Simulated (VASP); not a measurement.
# Energy of Ta along an even scaling of the cell

System: Ta (2 atoms in the cell).
Method: Kohn-Sham DFT of a periodic cell, PBEsol, VASP PAW PBE potentials, recommended, no spin polarisation (VASP 6.6.1).

The 7 runs differ only in the geometry, by an even scaling of the cell at fixed fractional positions. The structure derives from a Materials Project entry.

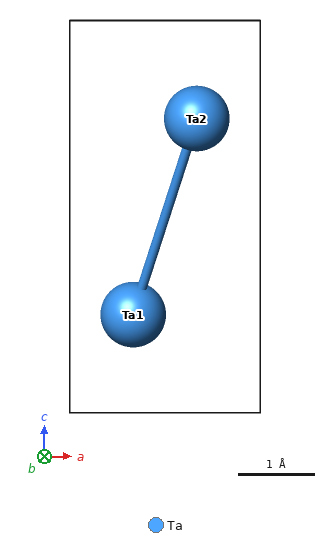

Figure 1. The structure of run 4 (ball-and-stick view of the cell of the calculation, along the b axis; atoms are numbered from 1 in the order of the input). An atom can appear more than once, as a periodic image.

**INCAR of run 4**
```
ALGO     = Normal         # electronic algorithm
EDIFF    = 1E-7           # SCF threshold, eV
ENCUT    = 520            # plane-wave cutoff, eV
GGA      = PS             # functional
ISIF     = 2              # what is computed and relaxed
ISMEAR   = -1             # smearing method
LASPH    = True           # aspherical terms in the spheres
LCHARG   = False          # write CHGCAR
LREAL    = False          # projectors in reciprocal space
LWAVE    = False          # write WAVECAR
NBANDS   = 18             # bands
NELM     = 100            # most SCF steps
PREC     = Accurate       # precision mode
SIGMA    = 0.05           # smearing width, eV
```

**KPOINTS of run 4**
```
k-points
0
Gamma
  11 11 5
```

**POSCAR of run 4**
```
Ta
1.0
    2.9003720726      0.0000000000      0.0000000000
   -1.4501860363      2.5117958953      0.0000000000
    0.0000000000      0.0000000000      5.1662740000
Ta
2
Direct
    0.3333333333      0.6666666667      0.2500000000
    0.6666666667      0.3333333333      0.7500000000
```

Command:
```bash
cat potpaw_PBE.64/Ta_pv/POTCAR > POTCAR
mpirun -np 1 vasp_std > vasp.out
```

Run 2 differs from it as follows:
```diff
-    2.9003720726      0.0000000000      0.0000000000
-   -1.4501860363      2.5117958953      0.0000000000
-    0.0000000000      0.0000000000      5.1662740000
+    2.8611730502      0.0000000000      0.0000000000
+   -1.4305865251      2.4778485461      0.0000000000
+    0.0000000000      0.0000000000      5.0964509272
```

**Results, with one run withheld**

| run | volume per atom (Å³) | free energy per atom, from the lowest run given (meV) | pressure (GPa) |
| --- | --- | --- | --- |
| 1 | 17.689 | 3.15 | 5.09 |
| 2 | 18.066 | ? | ? |
| 3 | 18.442 | 0.00 | −3.54 |
| 4 | 18.819 | 12.63 | −7.24 |
| 5 | 19.195 | 33.52 | −10.57 |
| 6 | 19.571 | 61.85 | −13.59 |
| 7 | 19.948 | 96.91 | −16.30 |

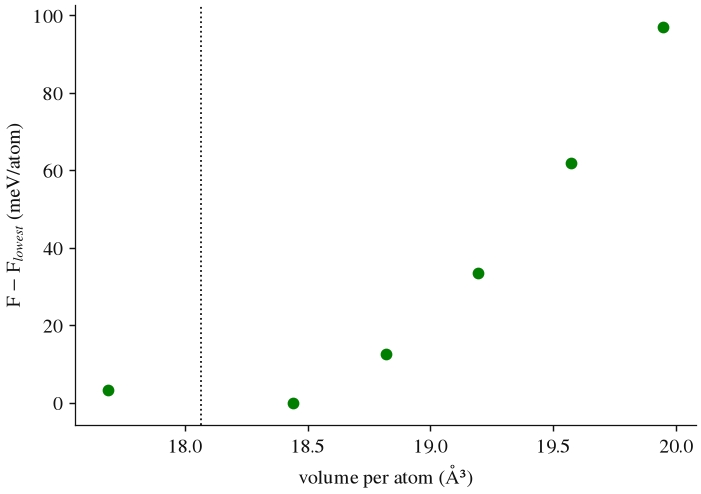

Figure 2. Free energy per atom of the runs given; the dotted line marks run 2.

Fit the runs given and predict run 2.

A cubic polynomial in V^(−2/3) (the Birch–Murnaghan form), fitted to the 6 runs given, misses them by at most 0.02 meV per atom. With x = V^(−2/3) − 0.14084 Å⁻², it reads F = 17.464 − 10221 x + 1.2391e+06 x² + 61336 x³ (meV per atom). At run 2 it gives −3.51 meV per atom, and the run itself gives −3.49. The slope of the fit gives a pressure −dF/dV of 0.59 GPa there, and the run prints 0.55 GPa. The fit has its minimum at 18.118 Å³ per atom, where V d²F/dV² gives 205 GPa. Cell shape and fractional positions are held, so this is the stiffness under even scaling; the relaxed bulk modulus wasn't computed.

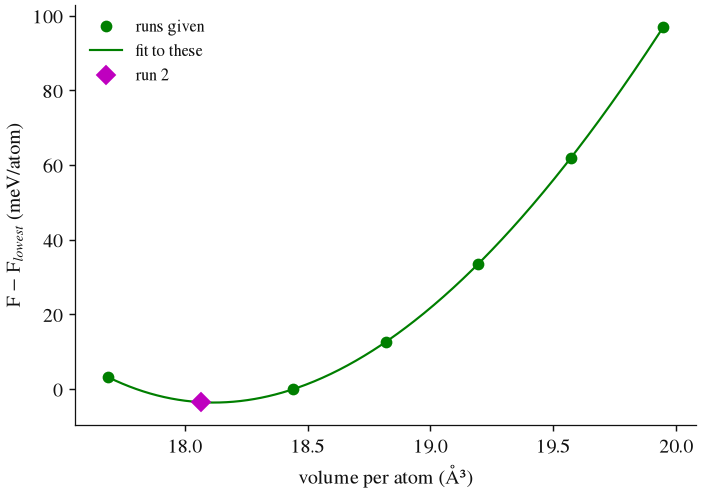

Figure 3. The fit and the withheld run.

**OSZICAR and lines of OUTCAR (run 2)**
```
N       E                     dE             d eps       ncg     rms          rms(c)
DAV:   1     0.169890538364E+03    0.16989E+03   -0.12928E+04  1728   0.128E+03
DAV:   2    -0.211706862614E+02   -0.19106E+03   -0.18799E+03  2080   0.355E+02
DAV:   3    -0.254756542645E+02   -0.43050E+01   -0.42172E+01  2070   0.503E+01
DAV:   4    -0.255095504781E+02   -0.33896E-01   -0.33826E-01  1974   0.454E+00
DAV:   5    -0.255098116773E+02   -0.26120E-03   -0.26118E-03  1958   0.370E-01    0.193E+01
DAV:   6    -0.247752775423E+02    0.73453E+00   -0.75057E-01  1908   0.752E+00    0.943E+00
DAV:   7    -0.245387532031E+02    0.23652E+00   -0.65378E-01  1982   0.664E+00    0.465E-01
DAV:   8    -0.245349733518E+02    0.37799E-02   -0.93469E-03  1936   0.892E-01    0.118E-01
DAV:   9    -0.245349496317E+02    0.23720E-04   -0.20180E-04  2012   0.114E-01    0.494E-02
DAV:  10    -0.245349453069E+02    0.43248E-05   -0.22207E-05  2126   0.339E-02    0.542E-03
DAV:  11    -0.245349443732E+02    0.93368E-06   -0.23383E-06  1964   0.107E-02    0.405E-03
DAV:  12    -0.245349440260E+02    0.34717E-06   -0.14459E-07  1192   0.377E-03    0.482E-04
DAV:  13    -0.245349440385E+02   -0.12451E-07   -0.85311E-09   890   0.735E-04
   1 F= -.24534944E+02 E0= -.24526460E+02  d E =-.169684E-01
[... from OUTCAR:]
  free energy    TOTEN  =       -24.53494404 eV
  energy without entropy =      -24.51797560  energy(sigma->0) =      -24.52645982
 E-fermi :   5.7519     XC(G=0): -12.7002     alpha+bet :-13.2590
  free  energy   TOTEN  =       -24.5349440385 eV
  energy  without entropy=      -24.5179755976  energy(sigma->0) =      -24.52645982
```

Notes: Spin–orbit coupling is left out, which matters for Ta.

Wall-clock times with 2 atoms in the input: PBEsol single point, 40 s; PBEsol equation of state (6 runs), 40 to 46 s each. They ran on one MPI rank of AMD EPYC 7R43 (Zen 3). Each time covers all that its run computed. The hosts were shared, so the times are rough.
